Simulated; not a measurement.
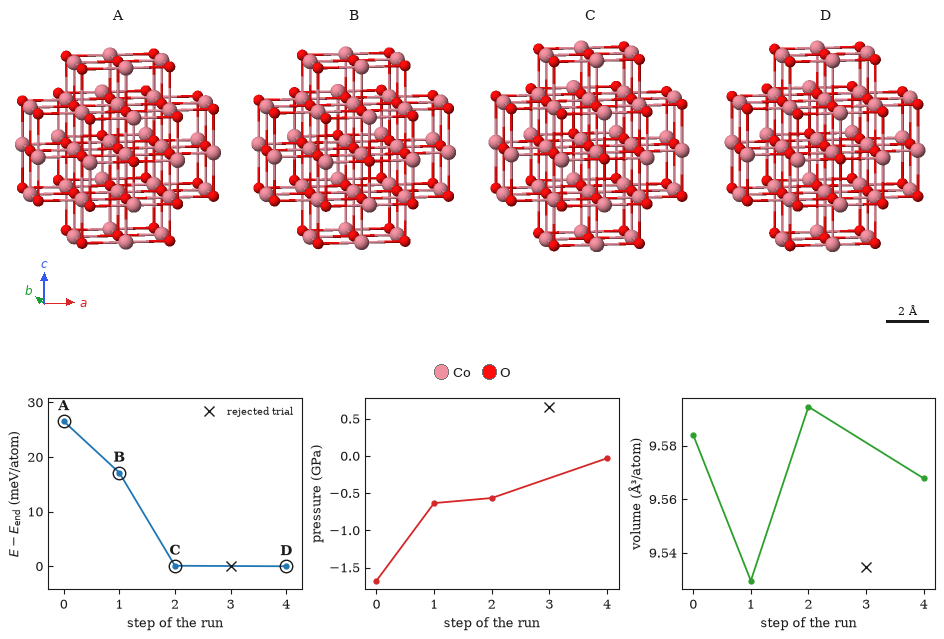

Frames of a relaxation of a crystal of CoO (set up in I4/mmm), marked on the history of the run. The picture is a ball-and-stick view of the larger cell on standard axes (4 times the calculation's cell), seen slightly off an axis.

Case: relaxed functional: r2SCAN.

Method: DFT r2SCAN, scalar-relativistic, plane waves, PAW.

Input
```yaml
crystal:
  lattice:
    - [-1.5080001529, 1.5080001529, 2.1072499549]
    - [1.5080001529, -1.5080001529, 2.1072499549]
    - [1.5080001529, 1.5080001529, -2.1072499549]
  atoms:
    - { symbol: Co, position: [0.0, 0.0, 0.0], spin: 2.74 }
    - { symbol: O, position: [0.5, 0.5, 0.0], spin: 0.38 }
basis:
  ecutwfc: 500
kpoints:
  mp_grid: { grid: [20, 20, 20] }
hamiltonian:
  xc: r2scan
scf:
  occupations: { method: gaussian, width: 0.1 }
output:
  forces: true
  stress: true
  eigenvalues: true
  populations: true
magnetization:
  spin_polarized: true
relax:
  adjacent_minimum: "off"
  f_tol: 0.01
  max_steps: 60
  cell: { stress_tol: 0.05 }
```

Command:
```bash
dft run input.yaml --threads 1 --pin off --max-ram 2560MiB --backend cpu --events-out ev --progress --plain --runs-dir out
```

What happens along the run?

The run was cut off at its time limit before it had confirmed the relaxation, so the last structure need not be the relaxed one. Over 3 accepted moves (4 points after the start) the energy falls by 26.6 meV per atom. All forces vanish by symmetry, so only the cell relaxes. Pressure: −1.68 GPa at the start and −0.03 GPa at the end. The line search rejected the trial step at point 3 of the run, counted from 0. The atoms keep their places relative to the cell (all moves are under 0.005 Å). The volume changes by −0.2 %, with a = b 4.265 → 4.147 Å (−2.8 %), c 4.215 → 4.452 Å (+5.6 %). Among the contacts that change: Co1–O2 2.107 → 2.226 Å, Co1–O2 (another image) 2.133 → 2.073 Å. The space group stays I4/mmm (No. 139). Cost: 18 min on 1 thread of Intel(R) Xeon(R) Processor @ 2.50GHz (Skylake/Cascade Lake), with other jobs on the host, peak memory 0.99 GiB. From step 0 to 1: volume −0.6 %, energy −9.4 meV per atom. From step 1 to 2: volume +0.7 %, energy −17.0 meV per atom. From step 2 to 4: volume −0.3 %, energy −0.1 meV per atom.
